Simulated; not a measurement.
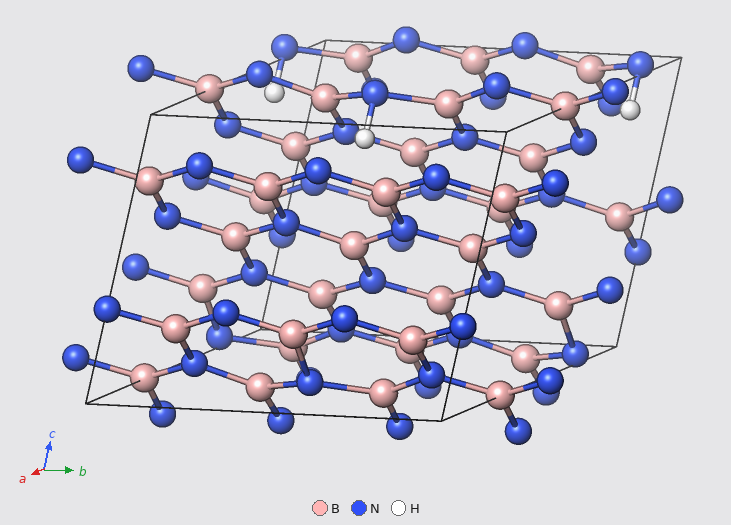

The crystal in a ball-and-stick representation, seen slightly off an axis. The conventional unit cell is drawn as a box. Some atoms of the next cells are drawn as well.

What does the picture show?

- The structure is one of B12HN12.
- The symmetry is that of Cm (No. 8), on a base-centred monoclinic lattice.
- The cell has 50 atoms, namely 24 B, 2 H, 24 N.
- B is linked to three N in a distorted trigonal planar arrangement. H is linked to one N.
- By contacts within bonding range, the coordination numbers are N 3 to 4 (mean 3.1).
- The contacts within bonding distance build B12HN12 layers parallel to (10-1).

The cell started as a structure listed in the Materials Project, repeated into a supercell with a point defect put in. Later steps of the study changed the cell or its atoms. A calculation with the program used it as input.

Cost: the PBE+D3(BJ) path search behind this (25 atoms in its input) took 1.7 min (wall time) on 4 threads of Arm Neoverse V1, with a peak memory of 1 GiB. The host was shared with other jobs. The program was a development build.
